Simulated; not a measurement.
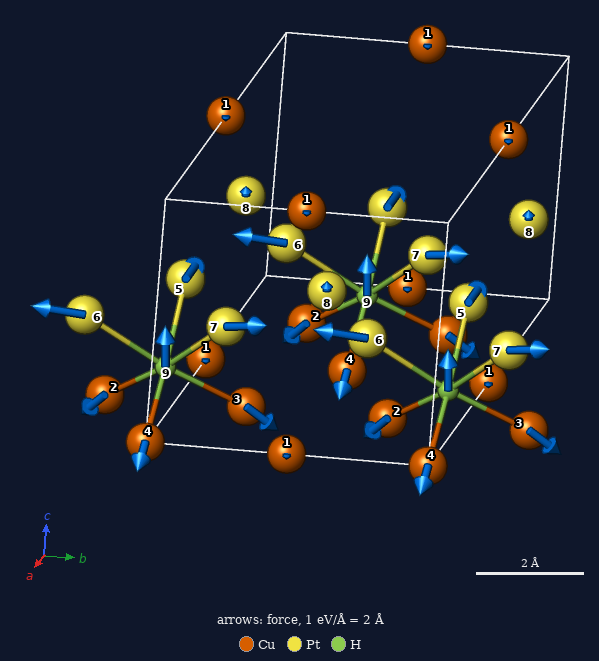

Starting geometry of solid Cu$_{4}$HPt$_{4}$ (set up in Cm) (coarse preliminary run) with the computed forces as blue arrows. The picture is a ball-and-stick view of the conventional cell (2 times the calculation's cell), seen slightly off an axis. Lengths and directions refer to the drawn axes.

Case: 1 H put on empty site 1 of 4 host cells, relaxed.

Theory: DFT PBE, scalar-relativistic, plane waves, PAW.

Input
```yaml
crystal:
  lattice:
    - [2.7401665228, 1.5820358796, 8.6203365752]
    - [-2.7401665228, 1.5820358796, 8.6203365752]
    - [0.0, -1.5820358795, 4.3101682876]
  atoms:
    - { symbol: Cu, position: [0.5, 0.5, 0.0] }
    - { symbol: Cu, position: [0.5, 0.0, 0.0] }
    - { symbol: Cu, position: [0.0, 0.5, 0.0] }
    - { symbol: Cu, position: [0.0, 0.0, 0.0] }
    - { symbol: Pt, position: [0.25, 0.25, 0.5] }
    - { symbol: Pt, position: [0.25, 0.75, 0.5] }
    - { symbol: Pt, position: [0.75, 0.25, 0.5] }
    - { symbol: Pt, position: [0.75, 0.75, 0.5] }
    - { symbol: H, position: [0.1296296296, 0.1296296296, 0.2592592593] }
basis:
  ecutwfc: 420
kpoints:
  mp_grid: { grid: [4, 4, 8] }
hamiltonian:
  xc: pbe
scf:
  occupations: { method: gaussian, width: 0.1 }
output:
  forces: true
  stress: true
  eigenvalues: true
relax:
  adjacent_minimum: "off"
  f_tol: 0.0325
  max_steps: 70
  cell: { stress_tol: 0.24 }
```

Launched with:
```bash
dft run input.yaml --threads 2 --pin off --max-ram 5120MiB --backend cpu --events-out ev --progress --plain --runs-dir out
```

Q: What follows when this structure is relaxed?

A: It isn't relaxed: the largest force vector, on Pt atoms, is 0.55 eV/Å. The final displacements follow the starting forces only in part (cosine between the two patterns 0.57). H9 moves most relative to the cell: 0.36 Å in a general direction near +c. Largest moves by element: H 0.36 Å, Cu 0.08 Å, Pt 0.06 Å. The drawn cell changes as follows: a 9.492 → 9.674 Å (+1.9 %), b 5.480 → 5.586 Å (+1.9 %), c 4.591 → 4.577 Å (−0.3 %), β 110.2° → 110.6°; the volume changes by +3.2 %. Some distances before and after: Cu4–H9 1.849 → 2.165 Å, Cu2–H9 1.849 → 2.153 Å, Pt5–H9 1.984 → 1.828 Å, Cu2–Pt5 2.673 → 2.729 Å. Bond angles that change, for instance: Pt5–H9–Pt6 87.3° → 102.8°. The space group stays Cm (No. 8). Over 6 accepted moves (7 points after the start) the energy falls by 0.237 eV per cell of the calculation. The largest force component goes from 0.53 to 0.0053 eV/Å. The pressure goes from 5.42 to −0.02 GPa. At 1 point the geometry stayed and the basis and grid were re-selected for the new cell (energy shift of 2.4 meV per cell of the calculation at most each time). The run took 4.1 min on 2 threads of Arm Neoverse V1, on a shared host, peak memory 0.65 GiB.
